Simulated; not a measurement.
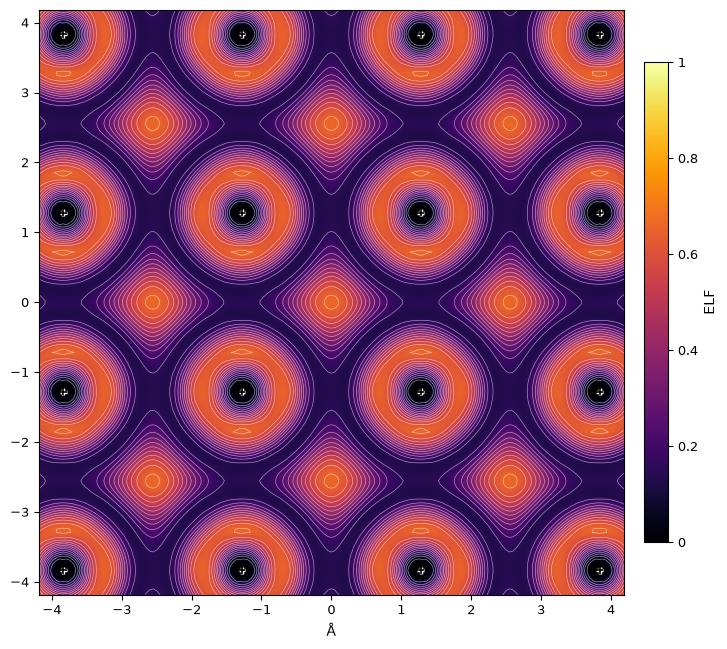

The ELF on a plane through atoms (crosses mark nuclei in the plane).

Level of theory: DFT r2SCAN, scalar-relativistic, plane waves, PAW.

Candidates:
A. Sc₂Al, a = 5.28 Å, b = 5.28 Å, c = 6.66 Å, α = 90.00°, β = 90.00°, γ = 120.00°. Space group P6₃/mmc; a structure from a database of computed crystals, not necessarily the ambient phase; changed on purpose from its base cell (strain +0.080 along x and y, +0.080 along z, atoms carried along); computed pressure about −11 GPa in this cell.
B. Ti, a = 2.56 Å, b = 2.56 Å, c = 5.11 Å, α = 90.00°, β = 90.00°, γ = 90.00°. Space group I4/mmm; computed without spin polarisation.
C. HfO₂, a = 3.58 Å, b = 3.58 Å, c = 5.20 Å, α = 90.00°, β = 90.00°, γ = 90.00°. Space group P4₂/nmc; a cell that goes back to a database of computed crystals (as listed there, or changed since), not necessarily the ambient phase.

### Which system is this?

Candidate B: Ti on the (001) plane of the conventional cell, which holds Ti. Ti–Ti (2.56 Å): the ELF is about 0.15 at the midpoint: no shared electron pair shows on this line.

Wall-clock times: r2SCAN cell relaxation (6 atoms), 32 s on one thread; r2SCAN single point (2 runs), 22 to 84 s each on 1 to 2 threads. They ran on various AMD EPYC and Arm Neoverse processors. Each time covers all that its run computed. The hosts were shared, and the program was a development build.
